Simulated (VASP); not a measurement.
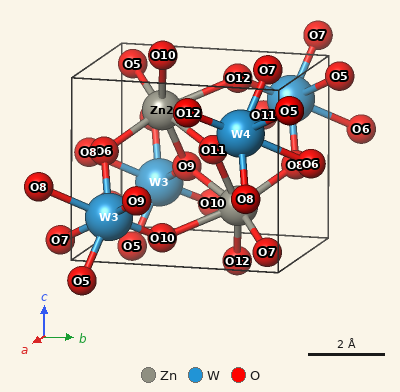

Crystalline ZnWO₄ (set up in P2/c), before the relaxation. Style: ball-and-stick. Shown: the cell of the calculation, slightly off an axis.

The run lets cell and atoms move.

The calculation used VASP, Kohn-Sham DFT of a periodic cell, r2SCAN, VASP PAW PBE potentials, recommended.

Input file:
```
  ALGO = Normal
  EDIFF = 1E-6
  EDIFFG = -0.01
  ENCUT = 600
  IBRION = 2
  ISIF = 3
  ISMEAR = 0
  KPAR = 4
  LASPH = True
  LCHARG = False
  LMIXTAU = True
  LREAL = False
  LWAVE = False
  METAGGA = R2SCAN
  NELM = 80
  NSW = 90
  PREC = Accurate
  SIGMA = 0.03
```

Launched with:
```bash
cat potpaw_PBE.64/Zn/POTCAR potpaw_PBE.64/W_sv/POTCAR potpaw_PBE.64/O/POTCAR > POTCAR
mpirun -np 4 vasp_std > vasp.out
```

The structure:
```xyz
12
Lattice="4.6986 0.0000 0.0000 0.0000 5.7293 0.0000 -0.0530 0.0000 4.9364" Properties=species:S:1:pos:R:3 pbc="T T T"
Zn    2.3361    3.9188    1.2341
Zn    2.3096    1.8105    3.7023
W    -0.0132    1.0461    1.2341
W    -0.0397    4.6832    3.7023
O     0.9695    0.6021    4.6220
O     3.6496    0.6021    2.7827
O     3.6761    5.1272    0.3145
O     0.9960    5.1272    2.1538
O     1.1840    2.1640    1.9726
O     3.4881    2.1640    0.4956
O     3.4616    3.5653    2.9638
O     1.1575    3.5653    4.4408
```

**Where does the relaxation end?**

The largest moves relative to the cell, 0.037 Å, are those of Zn1 and Zn2. Zn2 goes along +b. Largest moves by element: Zn 0.037 Å, O 0.018 Å, W 0.005 Å. The volume changes by −0.5 %, with a 4.699 → 4.681 Å (−0.4 %), b 5.729 → 5.724 Å (−0.1 %), c 4.937 → 4.933 Å (−0.1 %). Among the contacts that change: Zn1–O11 2.094 → 2.069 Å, Zn1–O10 2.225 → 2.202 Å, Zn1–O7 2.025 → 2.036 Å, W3–W4 3.236 → 3.227 Å. Bond angles that change, for instance: O11–Zn1–O12 160.6° → 162.7°. The space group stays P2/c (No. 13). After 20 geometry steps the energy has fallen by 1.2 meV per atom. The largest force component goes from 0.16 to 0.0056 eV/Å. Pressure: −0.56 GPa at the start and −0.03 GPa at the end. It ran on 4 threads of AMD EPYC 9R45 (Zen 5), with other jobs on the host.

Step by step:

```
step  E − E(0), meV/atom  largest force component, eV/Å  pressure, GPa  volume, Å³/atom
   0                0.00                         0.1600          -0.56           11.074
   1               -0.65                         0.1279           0.24           11.012
   2               -0.74                         0.1167           0.48           10.994
   3               -0.74                         0.1813           1.00           10.956
   4               -0.76                         0.1343           0.68           10.980
   5               -0.80                         0.2110          -0.36           10.994
   6               -0.91                         0.1116           0.11           10.987
   7               -1.06                         0.0732          -0.11           11.001
   8               -1.12                         0.1153          -0.36           11.017
   9               -1.16                         0.0727           0.36           11.000
  10               -1.19                         0.0631           0.08           11.006
  11               -1.22                         0.0281          -0.04           11.010
  12               -1.22                         0.0513          -0.11           11.013
  13               -1.24                         0.0102          -0.04           11.011
  14               -1.24                         0.0099          -0.02           11.011
  15               -1.24                         0.0115           0.02           11.011
  16               -1.24                         0.0129           0.07           11.009
  17               -1.25                         0.0079           0.03           11.011
  18               -1.25                         0.0125          -0.05           11.013
  19               -1.25                         0.0108          -0.03           11.013
  20               -1.25                         0.0056          -0.03           11.013
```

The r2SCAN cell relaxation behind this (12 atoms in its input) took 93 min (wall time) on 4 MPI ranks of AMD EPYC 9R45 (Zen 5). The machine was shared with other jobs.
